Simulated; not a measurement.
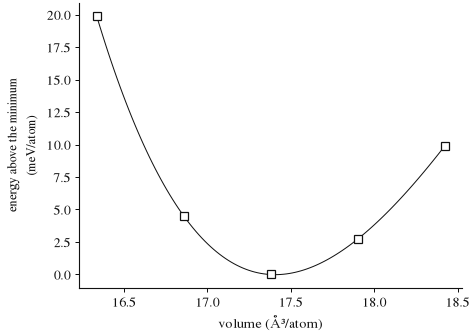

The plot gives the computed energy above the minimum against volume.

Method: third-order Birch-Murnaghan fit to density functional energies at scaled volumes of the given relaxed cell, shape and atoms relaxed at each volume (as far as symmetry leaves them free); energies count from the fitted minimum; plane waves with PAW datasets, Γ-centred k mesh. Level: PBEsol, no spin polarisation.

For which of these solids was it computed?
A. BiClO, P4/nmm (No. 129)
B. Bi₂SO₂, Pnnm (No. 58)
C. YNi₂B₂C, I4/mmm (No. 139)

Answer. B, Bi₂SO₂: energy above the minimum from 0.0 meV/atom to 19.9 meV/atom, V0 17.41 Å³/atom, B0 71.9 GPa. The others give: BiClO, energy above the minimum from −0.2 meV/atom to 62.7 meV/atom, V0 18.54 Å³/atom, B0 34.3 GPa; YNi₂B₂C, energy above the minimum from 0.0 meV/atom to 117.7 meV/atom, V0 10.55 Å³/atom, B0 200 GPa.

For Bi₂SO₂, limits of the calculation: pressure derivative unusual.

For BiClO, limits of the calculation: pressure derivative unusual.

For YNi₂B₂C, limits of the calculation: no spin polarisation, a magnetic state may lie lower.

Wall times with 6 to 10 atoms in the input, where recorded: PBEsol fixed-volume relaxation (18 runs), 9.5 to 92 s each; PBEsol cell relaxation (3 runs), 17 s to 8.5 min each. They ran on 2 threads of various AMD EPYC, Arm Neoverse and Intel Xeon processors. The times give a sense of scale, and aren't a controlled comparison. The hosts were shared, and the program was a development build.
